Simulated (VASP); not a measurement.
**K2PtC2: density, localisation and related maps**

```
CELL_PARAMETERS angstrom
5.13834 0.00000 0.00000
-2.56917 4.44993 0.00000
0.00000 0.00000 5.11663
ATOMIC_POSITIONS crystal
K 0.33333 0.66667 0.77824
K 0.66667 0.33333 0.22176
Pt 0.00000 0.00000 0.50000
C 0.00000 0.00000 0.87789
C 0.00000 0.00000 0.12211
```

Space group P-3m1; a structure from a database of computed crystals, not necessarily the ambient phase; changed on purpose from its base cell (strain -0.0150 x Voigt [0, 0, 1, 0, 0, 0], atoms carried along); not relaxed (largest force 1.1 eV/Å).

Theory: Kohn-Sham DFT of a periodic cell, LDA, VASP PAW LDA potentials, recommended in VASP.

Core electrons are frozen (PAW), and the valence fields are smoothed inside the atomic spheres.

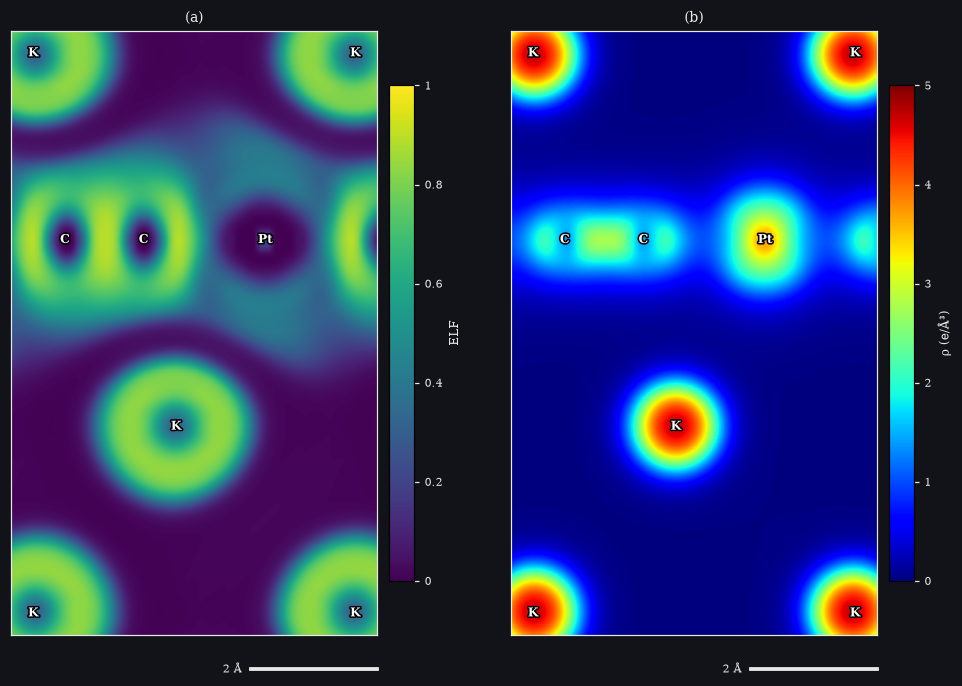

Figure 1. (a) electron localisation function; (b) valence charge density (pseudo) on the (110) plane of the conventional cell.

> What do the fields say about this system?

The plane passes through K, Pt and C nuclei. C–C (1.25 Å): ρ is about 2.8 e/Å³ halfway; the ELF peaks at about 0.90 between the atoms. Pt–C (1.93 Å): the density is about 1 e/Å³ at the midpoint; the ELF peaks at about 0.90 in the valence shell of C, 0.6 Å from its nucleus, and is about 0.50 at the midpoint. K–C (3.01 Å): the density is about 0.09 e/Å³ at the midpoint; the ELF is about 0.05 at the midpoint (no shared electron pair shows on this line). K–C (3.45 Å): ρ is about 0.07 e/Å³ halfway, with its minimum of 0.06 e/Å³ about 1.6 Å from K; the ELF is about 0.10 at the midpoint (no localised pair shows between them). Between the atoms the lowest density in this plane is 0.006 e/Å³. The features right at K lie inside the PAW spheres, where the map follows smoothed inner orbitals and isn't to be read closely.

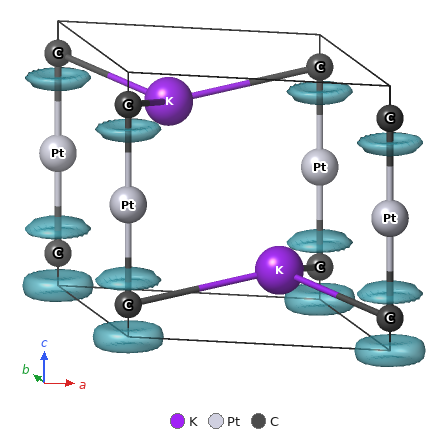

Figure 2. Isosurface of the ELF at 0.8 (cyan), seen slightly off an axis. Only the valence region is drawn (cores and ρ < 0.01 e/Å³ removed). Sticks mark near contacts.

> Identify the bonds, lone pairs and shells in this picture.

At this value the surface marks out one region between bonded C–C atoms (shared pairs) and two lobes of the valence shell of C pointing towards Pt (polar bonds), counted in one cell of 5 atoms. Regions shared between cells count once.

> Does the calculation make it a metal, or give it a gap?

It is gapped, with a Kohn–Sham gap of 0.79 eV at the computed k-points (the band edges may lie off the mesh, which would make the gap smaller).

The LDA single point behind this (5 atoms in its input) needed 91 s of wall time on one MPI rank of AMD EPYC 7R43 (Zen 3). Command: `mpirun -np 1 vasp_std > vasp.out`. The host was shared with other jobs, which can slow a run.
